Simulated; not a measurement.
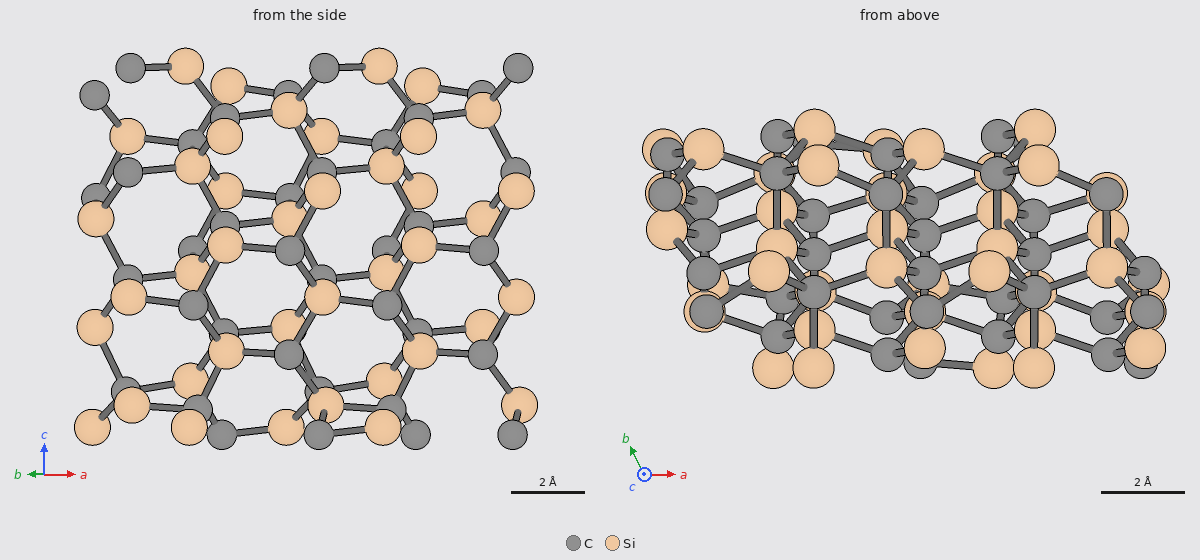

A ball-and-stick picture of a periodic slab, seen from the side and from above. The surface normal points up in side views; the vacuum is left out. 2×1 cells are drawn in the plane, with atoms at the edges repeated.

The cell holds 15 Si, 15 C. The slab was cut from bulk SiC (P6_3mc).

Q: What is its extent along the surface normal?

A: About 10 Å from the lowest to the highest atom.

Q: What is the orientation of the surface?

A: (1 1 1).

Results below were computed with DFT r2SCAN, scalar-relativistic, plane waves, PAW; the settings were a 500 eV plane-wave basis, a 6×5×1 k-point grid, Gaussian smearing of 0.05 eV, no spin polarisation.

Q: Predict the work functions of both surfaces.

A: 5.32 eV at the top and 5.22 eV at the bottom.

Its origin is a structure based on an entry of the Crystallography Open Database, from which, or from its relaxed cell, a slab was cut. The atoms were relaxed in a fixed cell with DFT r2SCAN, scalar-relativistic, plane waves, PAW.

Run time: the r2SCAN relaxation behind this (30 atoms in its input) took 20 min of wall time on 4 threads of Arm Neoverse V2, with a peak memory of 3.7 GiB. The host was shared with other jobs. The program was a development build.
